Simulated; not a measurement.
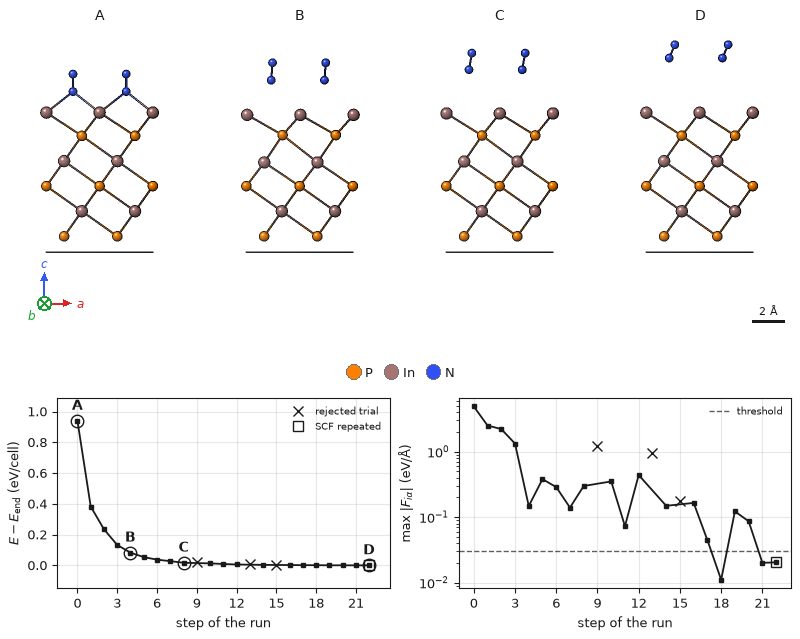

Frames of a constrained relaxation of a slab of composition In3P3N2 (cut from the Fm-3m phase), marked on the history of the run. A ball-and-stick model of the 2 × 2 repeat of the cell, outlined in the plane, without the vacuum, seen along the b axis.

Case: N2 put at a bridge In-In site. The slab is the (1 1 1) face of InP with N2 on it. 3 atoms are held fixed.

Theory: DFT PBEsol, scalar-relativistic, plane waves, PAW. Set-up: plane-wave cutoff 420 eV; k-point mesh 9 × 9 × 1; occupations gaussian; smearing width 0.1 eV; no spin polarisation; dipole correction; atoms relaxed in a fixed cell; force threshold 0.03 eV/Å; at most 70 steps.

What happens along the run?

An N atom moves most: 2.16 Å at 13° to the normal (+c side). By element the largest moves are N 2.16 Å, P 0.01 Å, In 0.01 Å. The cell doesn't change. Among the contacts that change: In–N 2.338 → 3.966 Å, In–P 2.664 → 2.654 Å, In–P 2.736 → 2.745 Å. Bonds break, among them: In–N (2.34 → 3.97 Å). Over 18 accepted moves (22 points after the start) the energy falls by 0.939 eV per cell of the calculation. Largest force component: 4.9 eV/Å at the start, 0.02 eV/Å at the end. The line search rejected the trial steps at points 9, 13, 15 of the run, counted from 0. 1 step only repeated the SCF at the same geometry. The forces were under the threshold at step 18, but the run went on from there. From step 0 to 4: an N atom moves most (0.75 Å), energy −0.857 eV per cell of the calculation. From step 4 to 8: an N atom moves most (0.71 Å), energy −65.7 meV per cell of the calculation. From step 8 to 22: an N atom moves most (0.73 Å), energy −16.9 meV per cell of the calculation.

Limits of the set-up: the periodic images lie only 3.9 Å apart, so the values are limited by the cell's size.

The PBEsol relaxation behind this (8 atoms in its input) needed 10 min (wall time) on 2 threads of Arm Neoverse V1, with a peak memory of 0.74 GiB. The command was `dft run input.yaml --threads 2 --pin off --max-ram 5120MiB --backend cpu --events-out ev --progress --plain --runs-dir out`. The host was shared with other jobs. The program was a development build.
